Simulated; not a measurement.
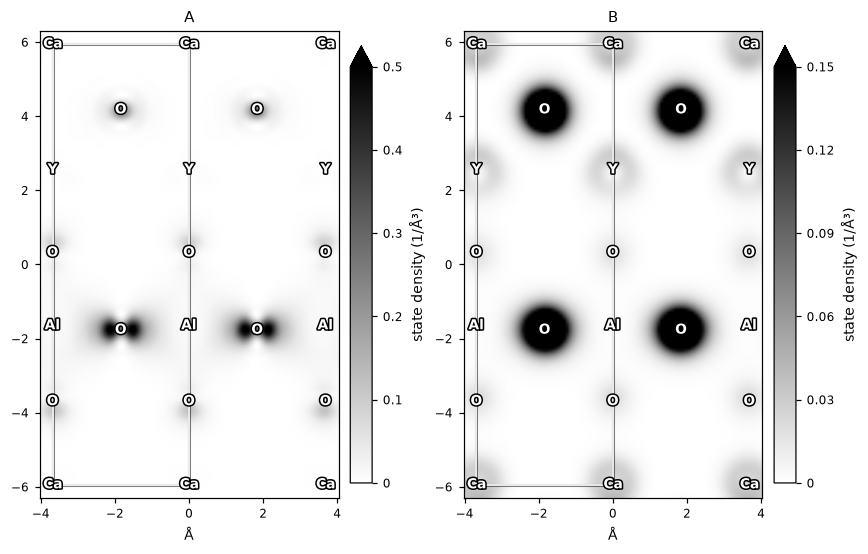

CaYAlO4: densities of the states in two energy windows, on the (100) plane of the conventional cell.

Space group I4mm. The cell comes from a database of computed structures, not from a measurement.

The calculation used DFT PBE, scalar-relativistic, plane waves, PAW.

In a PAW calculation such maps are meaningful between the atoms, not at the nuclei.

Match the panels to the energy ranges (zero at the valence-band maximum): −18.0 to −16.2 eV and −6.9 to −4.6 eV.

Panel A: −6.9 to −4.6 eV, the lower third of the upper valence band, mainly O 2p (75 %) and Al 3s (10 %).
Panel B: −18.0 to −16.2 eV, a separate group of bands (semicore or deep states), mainly O 2s (70 %) and Al 3p (10 %).
The characters are Löwdin shares on a minimal set of atomic orbitals.

Cost of the run: 11 s on 2 threads of Arm Neoverse N1 (shared host), peak memory 0.4 GiB.
